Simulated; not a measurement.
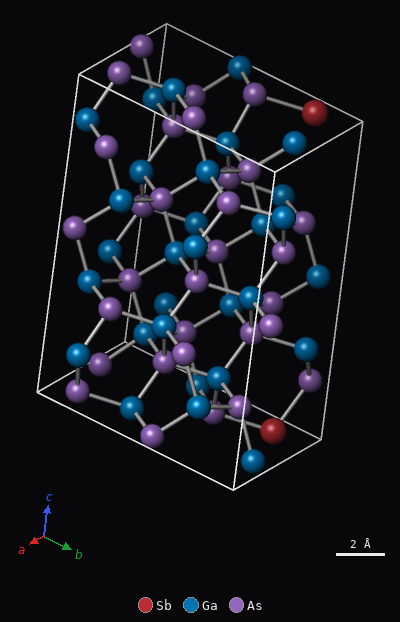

**Figure 1.** The structure (ball-and-stick view of the cell of the calculation, seen slightly off an axis). An atom can appear more than once, as a periodic image. Near neighbours in the periodic cell (some may lie outside the picture): Sb has 4 As at 2.71 to 2.73 Å; Ga has 4 As at 2.43 to 2.48 Å; As has 3 Ga at 2.43 to 2.44 Å and 1 Sb at 2.71 to 2.73 Å; As has 4 Ga at 2.43 to 2.48 Å.

## Run report: Ga23SbAs24, single-point calculation (part 1 of 3)

Ga23SbAs24 (defect cell, 48 atoms in the cell), computed with DFT PBE, scalar-relativistic, plane waves, PAW, spin-polarised.

The structure derives from a Materials Project entry.

## The program's output
```
Engine: dft, aarch64-unknown-linux-gnu
Pseudopotentials: kind: paw
Pseudopotential: Sb, paw, valence charge 15, recommended cutoff 420 eV (normal), Sb.paw
Pseudopotential: Ga, paw, valence charge 13, recommended cutoff 420 eV (normal), Ga.paw
Pseudopotential: As, paw, valence charge 15, recommended cutoff 420 eV (normal), As.paw
Functional definition: PBE
  parameter kappa = 0.804
  parameter beta = 0.06672455060314922
  exchange = pbe_x(kappa = kappa, mu = beta*pi^2/3)
  correlation = pbe_c(beta = beta)
Crystal: 48 atoms, lattice volume = 1091.611 Å³
Basis set: ecut = 420 eV, 21217 PW (Γ), exchange–correlation on 128×128×192 points (8 copies of the dense FFT grid, shifted against one another)
Bands: 405, of which v1, the nominal top of the filled ones, is band 337 counted from 1 (336 counted from 0)
Symmetry: 1 space group operations
Space group: P1 (ITA 1), of the structure as read, at distance tolerance 1.0e-4 Å
Magnetic group: BNS 1.1 (UNI 1), of the structure as read, at distance tolerance 1.0e-4 Å
k-points: 8
Non-local potential: Sb, projectors of the file, l = 0: 2, l = 1: 2, l = 2: 2, l = 3: 2
Non-local potential: Ga, projectors of the file, l = 0: 2, l = 1: 2, l = 2: 3, l = 3: 1
Non-local potential: As, projectors of the file, l = 0: 2, l = 1: 2, l = 2: 3, l = 3: 1
PAW form: soft (Blöchl's): semilocal exchange-correlation on the pseudo side does not see the compensation charge
PAW one-centre angular grid: Sb, 590 points (default); XC on 64 Gauss nodes
PAW one-centre angular grid: Ga, 590 points (default); XC on 64 Gauss nodes
PAW one-centre angular grid: As, 590 points (default); XC on 64 Gauss nodes
Initial density: superposition of atomic densities (chi_scale 0.1, normalization cell)
Starting moments: Σ|m| = 1 μB on 5 of 48 sites
Initial wavefunctions: pseudopotential atomic-orbital guess
Functional: x = pbe(κ = 0.804, μ = 0.2195149727645171), c = pbe(β = 0.06672455060314922)
iter 1 solved again at ethr=2.48e-3 eV; its pass at ethr=3.10e-3 eV (dr2=1.67e1 eV) is discarded
SCF iter   1: F=—  HF=-210058.228845 eV  |F-HF|=—  |Δ(HF+E_count)|=         —  Δρ=1.87e-2 (↑1.87e-2 ↓1.87e-2)  dr2=1.67e1  dr2_m=2.27e-1  M=0.136 μB ∫|m|=0.180 μB  β_m=0.30  ethr=2.48e-3  ⟨swp⟩=1.1  Hψ=32528  notcnv=0
preconditioner: auto → Resta (q_TF=auto, 2.518 Å⁻¹)  ε∞=3.8  [insulator: Δε(μ)=0.050 eV  Ē_g=13.922 eV  σ=0.050 eV  W_gap=0.52  n_scr=300 (ndim 8)  ℏωp=23.1 eV  f_vac=0.014  D(μ)=4.73/eV (n_scr^D=10)  ε∞_Penn≈3.8]
spin=Collinear: Resta preconditioning applied to the charge; magnetization (m = ρ↑ − ρ↓) channel mixes plain (no charge-response kernel on spin).
SCF iter   2: F=—  HF=-210055.988545 eV  |F-HF|=—  |Δ(HF+E_count)|=    2.24e0  Δρ=1.38e-2 (↑1.38e-2 ↓1.38e-2)  dr2=8.05e0  dr2_m=1.13e-1  M=0.120 μB ∫|m|=0.156 μB  β_m=0.30  ethr=2.48e-3  ⟨swp⟩=2.4  Hψ=7570  notcnv=0
preconditioner: auto → Kerker (q_TF=auto, 2.518 Å⁻¹)  [metal: Δε(μ)=0.043 eV  Ē_g=14.122 eV  σ=0.050 eV  W_gap=0.45  n_scr=300 (ndim 8)  ℏωp=23.1 eV  f_vac=0.019  D(μ)=5.02/eV (n_scr^D=12)]
spin=Collinear: Kerker preconditioning applied to the charge; magnetization (m = ρ↑ − ρ↓) channel mixes plain (no charge-response kernel on spin).
SCF iter   3: F=—  HF=-210054.643359 eV  |F-HF|=—  |Δ(HF+E_count)|=    1.35e0  Δρ=4.84e-3 (↑4.63e-3 ↓4.84e-3)  dr2=9.82e-1  dr2_m=5.57e-2  M=0.109 μB ∫|m|=0.138 μB  β_m=0.30  ethr=1.19e-3  ⟨swp⟩=4.0  Hψ=10860  notcnv=0  defer=126
SCF iter   4: F=—  HF=-210054.594401 eV  |F-HF|=—  |Δ(HF+E_count)|=   4.90e-2  Δρ=2.56e-3 (↑2.30e-3 ↓2.56e-3)  dr2=3.77e-1  dr2_m=2.76e-2  M=0.097 μB ∫|m|=0.123 μB  β_m=0.30  ethr=1.46e-4  ⟨swp⟩=2.0  Hψ=10438  notcnv=0  defer=887
SCF iter   5: F=—  HF=-210054.592025 eV  |F-HF|=—  |Δ(HF+E_count)|=   2.38e-3  Δρ=1.56e-3 (↑1.47e-3 ↓1.56e-3)  dr2=1.13e-1  dr2_m=1.37e-2  M=0.087 μB ∫|m|=0.111 μB  β_m=0.30  ethr=5.59e-5  ⟨swp⟩=2.0  Hψ=6725  notcnv=0  defer=887
SCF iter   6: F=—  HF=-210054.589612 eV  |F-HF|=—  |Δ(HF+E_count)|=   2.41e-3  Δρ=1.14e-3 (↑1.14e-3 ↓1.12e-3)  dr2=4.41e-2  dr2_m=6.82e-3  M=0.078 μB ∫|m|=0.100 μB  β_m=0.30  ethr=1.67e-5  ⟨swp⟩=2.0  Hψ=8897  notcnv=0  defer=887
SCF iter   7: F=—  HF=-210054.606448 eV  |F-HF|=—  |Δ(HF+E_count)|=   1.68e-2  Δρ=6.79e-4 (↑6.15e-4 ↓6.79e-4)  dr2=6.11e-3  dr2_m=3.40e-3  M=0.070 μB ∫|m|=0.090 μB  β_m=0.30  ethr=6.54e-6  ⟨swp⟩=2.0  Hψ=11100  notcnv=0  defer=887
Mixer restart at iter 7: flushing history
spin-set hold released at iteration 7 (site moments contracting): the magnetisation degrees of freedom join the quasi-Newton model from the next iteration; the mixer history was flushed
SCF iter   8: F=—  HF=-210054.602574 eV  |F-HF|=—  |Δ(HF+E_count)|=   3.87e-3  Δρ=4.99e-4 (↑4.42e-4 ↓4.99e-4)  dr2=5.22e-3  dr2_m=1.70e-3  M=0.064 μB ∫|m|=0.081 μB  β_m=0.51  ethr=9.07e-7  ⟨swp⟩=2.0  Hψ=10870  notcnv=0  defer=887
SCF iter   9: F=—  HF=-210054.601607 eV  |F-HF|=—  |Δ(HF+E_count)|=   9.67e-4  Δρ=1.59e-4 (↑1.47e-4 ↓1.59e-4)  dr2=2.49e-3  dr2_m=1.23e-4  M=0.047 μB ∫|m|=0.061 μB  β_m=0.63  ethr=7.75e-7  ⟨swp⟩=2.0  Hψ=10872  notcnv=0  defer=887
SCF iter  10: F=—  HF=-210054.601710 eV  |F-HF|=—  |Δ(HF+E_count)|=   1.04e-4  Δρ=5.85e-5 (↑5.85e-5 ↓5.81e-5)  dr2=1.27e-3  dr2_m=9.44e-6  M=0.032 μB ∫|m|=0.042 μB  β_m=0.79  ethr=3.70e-7  ⟨swp⟩=2.0  Hψ=6611  notcnv=0  defer=887
SCF iter  11: F=—  HF=-210054.601808 eV  |F-HF|=—  |Δ(HF+E_count)|=   9.79e-5  Δρ=4.81e-5 (↑4.66e-5 ↓4.81e-5)  dr2=6.51e-4  dr2_m=3.04e-6  M=0.021 μB ∫|m|=0.027 μB  β_m=0.72  ethr=1.88e-7  ⟨swp⟩=2.0  Hψ=8685  notcnv=0  defer=887
SCF iter  12: F=—  HF=-210054.601764 eV  |F-HF|=—  |Δ(HF+E_count)|=   4.45e-5  Δρ=1.98e-5 (↑1.98e-5 ↓1.96e-5)  dr2=1.51e-4  dr2_m=3.98e-7  M=0.006 μB ∫|m|=0.008 μB  β_m=0.77  ethr=9.66e-8  ⟨swp⟩=2.0  Hψ=8873  notcnv=0  defer=887
SCF iter  13: F=—  HF=-210054.601740 eV  |F-HF|=—  |Δ(HF+E_count)|=   2.40e-5  Δρ=1.01e-5 (↑9.98e-6 ↓1.01e-5)  dr2=1.93e-5  dr2_m=5.58e-8  M=-0.001 μB ∫|m|=0.001 μB  β_m=0.88  ethr=2.23e-8  ⟨swp⟩=2.0  Hψ=6777  notcnv=0  defer=887
SCF iter  14: F=—  HF=-210054.602106 eV  |F-HF|=—  |Δ(HF+E_count)|=   3.66e-4  Δρ=4.32e-6 (↑4.32e-6 ↓4.23e-6)  dr2=2.24e-6  dr2_m=2.03e-8  M=-0.002 μB ∫|m|=0.002 μB  β_m=0.94  ethr=2.86e-9  ⟨swp⟩=2.0  Hψ=11750  notcnv=0  defer=1002
SCF iter  15: F=—  HF=-210054.602107 eV  |F-HF|=—  |Δ(HF+E_count)|=   1.22e-6  Δρ=2.48e-6 (↑2.48e-6 ↓2.34e-6)  dr2=8.13e-7  dr2_m=9.41e-9  M=-0.001 μB ∫|m|=0.002 μB  β_m=0.86  ethr=3.33e-10  ⟨swp⟩=2.0  Hψ=10873  notcnv=0  defer=1002
SCF iter  16: F=—  HF=-210054.602107 eV  |F-HF|=—  |Δ(HF+E_count)|=   1.65e-7  Δρ=1.57e-6 (↑1.41e-6 ↓1.57e-6)  dr2=3.13e-7  dr2_m=5.29e-9  M=-0.001 μB ∫|m|=0.001 μB  β_m=0.85  ethr=1.21e-10  ⟨swp⟩=2.0  Hψ=10874  notcnv=0  defer=1002
SCF iter  17: F=—  HF=-210054.602107 eV  |F-HF|=—  |Δ(HF+E_count)|=   7.12e-8  Δρ=8.40e-7 (↑7.92e-7 ↓8.40e-7)  dr2=9.17e-8  dr2_m=1.71e-9  M=-0.001 μB ∫|m|=0.001 μB  β_m=0.75  ethr=1.48e-11  ⟨swp⟩=8.4  Hψ=33300  notcnv=0
SCF iter  18: F=—  HF=-210054.602107 eV  |F-HF|=—  |Δ(HF+E_count)|=   9.92e-9  Δρ=5.14e-7 (↑4.55e-7 ↓5.14e-7)  dr2=4.03e-8  dr2_m=7.59e-10  M=-0.000 μB ∫|m|=0.000 μB  β_m=0.86  ethr=1.36e-11  ⟨swp⟩=3.0  Hψ=17332  notcnv=0
SCF iter  19: F=-210054.602107 eV  HF=-210054.602107 eV  |F-HF|=9.63e-9  |Δ(HF+E_count)|=   3.73e-9  Δρ=2.93e-7 (↑2.58e-7 ↓2.93e-7)  dr2=1.21e-8  dr2_m=2.32e-10  M=-0.000 μB ∫|m|=0.000 μB  ethr=5.98e-12  ⟨swp⟩=3.0  Hψ=17187  notcnv=0
SCF 1 converged in 19 iterations: F = -210054.602107 eV  dr2 = 1.21e-8
  greatest PAW one-centre occupation: 0.999 electrons in one spin orbital (limit 2), on the As atom at site 24 (counted from 0), in its partial waves of l = 2
```

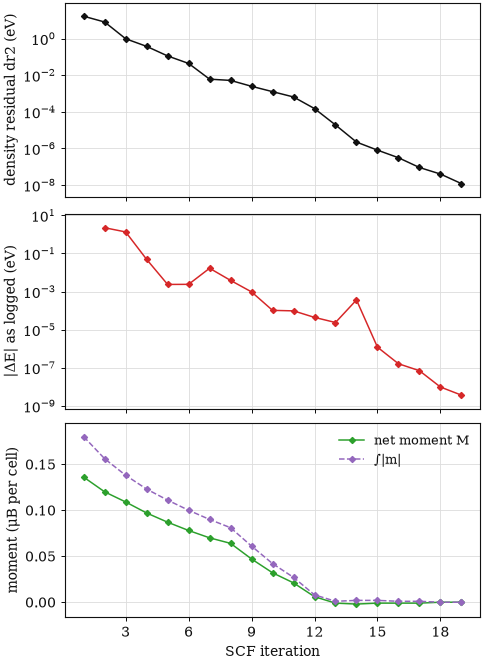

**Figure 2.** Convergence of the self-consistent field: density residual dr2, size of the energy change and magnetic moment against the SCF iteration. The residual falls at every step. The net moment goes from 0.1 to 0.0 μB per cell, and ∫|m| falls to zero.

```
WARN: the starting moments were not kept: the SCF closed with an absolute magnetisation of 2.4e-4 μB, where they sum to 1 μB in size (5 sites). That is at most 0.1 of that sum. Measured as dr2_m measures the in/out step, that magnetisation stands 1.7e-9 eV from none, at or under the dr2_threshold of 1.0e-7 eV: it is no larger than a step whose dr2_m would equal this threshold. The system may hold no moment; this SCF shows only that its start led to no more than that. To try another start: raise the starting moments (crystal.atoms[].spin, magnetization.per_species, magnetization.initial_magnetization, or on a non-collinear deck that types none of these the spinor_matrix: blocks that start its atoms; where the total moment is fixed, keep their sum and leave initial_magnetization as it is; typed ones take the place of any that the run laid by itself, positive ones on a crystal's lanthanoids without a Hubbard term where scf.initial_density.shell_occupations: [] is typed) or, if the notice of its spin-set hold's release reads "site moments contracting" or "site moments show no strong build", lengthen the hold (scf.mixing.spin_hold: { on: { confirm: 4 } }). Each may lead to a state that holds a moment. A second SCF, from the converged charge density, with the starting moments and any scf.initial_density.shell_occupations laid on it anew, would have followed, and was not run: the deck does not ask for one (magnetization.retry_lost_moments is false, the default). To let it run, set magnetization.retry_lost_moments: true and run the deck again, where that key's refused combinations let it; where memory then withholds it, that run's warning says so.
SCF converged after 19 iterations
Magnetization: -0.0002 μB (336.9999 up, 337.0001 down)
Absolute magnetization: 0.0002 μB (∫|ρ↑−ρ↓|, with the PAW one-centre terms)
Spin contamination: 0.0000 ħ² per cell (⟨S²⟩ above its minimum at these occupations)
Per-site moments (μB) at R_I (Å): [(-1.3583145636681344e-5, 1.1170619099867614), (-2.625534419477693e-7, 1.010208340916774), (2.6027196261469997e-7, 1.0027916243891755), (2.3278086741560311e-7, 1.002861612298809), (-1.841368303726379e-7, 1.0012397582442611), (2.8242052960168427e-7, 1.0050674103508248), (-8.636202703372362e-8, 1.0067525263045796), (-1.0294175977728882e-7, 1.0064766549524693), (-1.9421978346814045e-7, 1.0017629292263872), (3.259705738835038e-7, 1.0048501953970252), (2.709255278751328e-7, 1.0031638885741745), (2.7367906884864867e-7, 1.001859124810187), (-7.956414931567979e-7, 1.0050001422542074), (9.092450111211808e-8, 1.0036181898261733), (-3.7263877008649476e-8, 1.0048618693724916), (-3.7458468741596795e-7, 1.0036922922558351), (-6.090198437301821e-7, 1.0082873791977796), (7.34647071614221e-8, 1.0062406759861582), (-8.72197861830089e-8, 1.007831528834758), (-1.0379606699182189e-7, 1.0079080596330776), (-6.593293559234502e-7, 1.0082274176008512), (5.9262116110720715e-8, 1.0063746929693647), (-2.2840784211679822e-7, 1.004248058881851), (-4.920982294860117e-8, 1.0044810019790837), (-1.929652557018472e-5, 1.0036181898261733), (-1.1199774335399192e-6, 1.0131168511481135), (1.22441465097633e-7, 1.0054675157194437), (-3.587241813740437e-7, 1.0065100772360633), (2.1701162645784542e-8, 1.0048618693724916), (2.564255546768029e-8, 1.0081981250421246), (-2.283977620792326e-7, 1.0082873791977796), (-2.1995369791868206e-7, 1.0082274176008512), (1.2787999625122615e-8, 1.0044810019790837), (2.466691230143671e-8, 1.0083329287301803), (-3.489134695018403e-7, 1.006246275390108), (1.2125534673602371e-7, 1.0057055824925272), (-1.9918101501804908e-5, 1.002861612298809), (-4.521395587346195e-7, 1.0081342294434557), (-1.5651566264263358e-5, 1.0027916243891755), (-2.272696767552511e-6, 1.0012397582442611), (-9.350595345699942e-7, 1.0027200095674287), (1.8116342877158413e-7, 1.0075836986953293), (-6.119379807508747e-7, 1.0021498205591468), (-6.470637405467386e-7, 1.0020599871227551), (-9.967077007606319e-7, 1.0022203113735022), (1.7873543588517305e-7, 1.0077174191870237), (-2.0353563957130683e-6, 1.0017629292263872), (-1.759157793567221e-5, 1.001859124810187)]
Free energy (F): -210054.602107 eV
Harris-Foulkes:  -210054.602107 eV  (|F-HF|=9.63e-9)
Internal energy: -210054.594622 eV  (E = F + TS)
E sigma→0 (E₀):  -210054.598365 eV
Entropy (-TS):   -0.007485 eV (-0.156 meV/atom)
Fermi energy:    9.079190 eV
--- Per-component energies (eV) ---
  E_band       = -7579.722339
  E_kinetic    = 5364.109665
  E_local      = -93933.326754  (includes V_loc(G=0)·N_el)
  E_nonlocal   = -5963.399027
  E_hartree    = 47339.865807
  E_xc         = -3636.373278
  E_vxc        = -3342.754200  (∫ρ·V_xc dr)
  E_paw        = -94364.339966  (= ΣΔE_a)
  E_vpaw       = -4384.083423  (= ΣTr[D̂ρ^β])
  E_aug_tail   = -0.002744  (compensation charges beyond the density's cutoff)
  E_ewald      = -64861.128325
  E_smearing   = -0.007485  (= −TS)
  E_closure    = 0.000000  (closes the sum)
  Σ components = -210054.602107   (vs F -210054.602107, Δ=0.00e0)
--- Forces (eV/Å), atoms counted from 1 ---
  atom   1  Sb    -0.00535355    -0.01278529    -0.02700562
  atom   2  Ga    -0.00254817     0.00007553     0.00383198
  atom   3  Ga     0.01638317     0.00162160     0.00168524
  atom   4  Ga     0.00429238     0.00062413    -0.00003999
  atom   5  Ga     0.01196868     0.00318418    -0.00610058
  atom   6  Ga    -0.01641862     0.00308974    -0.00341249
  atom   7  Ga     0.00204187     0.00205064     0.00238231
  atom   8  Ga     0.00070393     0.00017585     0.00231108
  atom   9  Ga    -0.00099430    -0.01275128    -0.00591182
  atom  10  Ga    -0.01746498     0.01148983    -0.00483605
  atom  11  Ga     0.00002987     0.00030616    -0.00164058
  atom  12  Ga     0.00779861    -0.01595814    -0.00045148
  atom  13  Ga     0.00018457    -0.00235063    -0.01063136
  atom  14  Ga    -0.01635138     0.00835702     0.02832213
  atom  15  Ga    -0.00216926     0.01699256    -0.01074606
  atom  16  Ga    -0.00093447    -0.00596359     0.01667737
  atom  17  Ga     0.00347411    -0.00200553    -0.00104721
  atom  18  Ga    -0.00508947    -0.00265359     0.00960184
  atom  19  Ga     0.00572637    -0.00209621    -0.00076864
  atom  20  Ga     0.00507114    -0.00241228    -0.00105481
  atom  21  Ga     0.00282233    -0.00166312    -0.00067215
  atom  22  Ga    -0.00024806     0.00626662     0.00991625
  atom  23  Ga     0.00776884     0.00484727     0.01643183
  atom  24  Ga    -0.01801214    -0.00493537    -0.01019373
  atom  25  As    -0.00168284    -0.00156506     0.00369462
  atom  26  As    -0.00133096     0.00114236     0.01000083
  atom  27  As    -0.00199815     0.00050007     0.00301860
  atom  28  As    -0.00011405    -0.00342490     0.00070302
  atom  29  As    -0.00163112    -0.00260683     0.00116125
  atom  30  As     0.00049105    -0.00195228    -0.00244062
  atom  31  As     0.00068984    -0.00265813    -0.00197971
  atom  32  As     0.00318737     0.00020537    -0.00184281
  atom  33  As     0.00149853     0.00355939     0.00086421
  atom  34  As     0.00173397     0.00028783    -0.00233895
  atom  35  As     0.00239620     0.00169906     0.00343219
  atom  36  As    -0.00225916     0.00203640     0.00426384
  atom  37  As     0.01126069    -0.00857291    -0.00146977
  atom  38  As    -0.00418342     0.00228166    -0.00855893
  atom  39  As     0.00343349     0.01597496    -0.00263112
  atom  40  As    -0.00117091    -0.00930588    -0.00377976
  atom  41  As    -0.00647827     0.00008374    -0.00172592
  atom  42  As    -0.00492899     0.00068676    -0.00512297
  atom  43  As    -0.00425435    -0.00053822    -0.00134938
  atom  44  As     0.00222264     0.00227584    -0.00037197
  atom  45  As     0.00110097     0.00505296    -0.00279416
  atom  46  As    -0.00286319     0.00018464    -0.00417836
  atom  47  As     0.00798311     0.00341853    -0.00233568
  atom  48  As     0.01421661    -0.00227174     0.00913698
  max |Σ_I F_I| component: 2.91e-6 eV/Å
--- Band table (eV; the first three rows and the last of 16) ---
```

Time and hardware: a run of the calculation behind this (48 atoms in its input) took 5.9 min on 8 threads of Arm Neoverse V1, with a peak memory of 12 GiB. Launch command: `dft run input.yaml --threads 8 --pin off --max-ram 16384MiB --backend cpu --events-out ev --progress --plain --runs-dir out`. The host was shared with other jobs. The program was a development build.
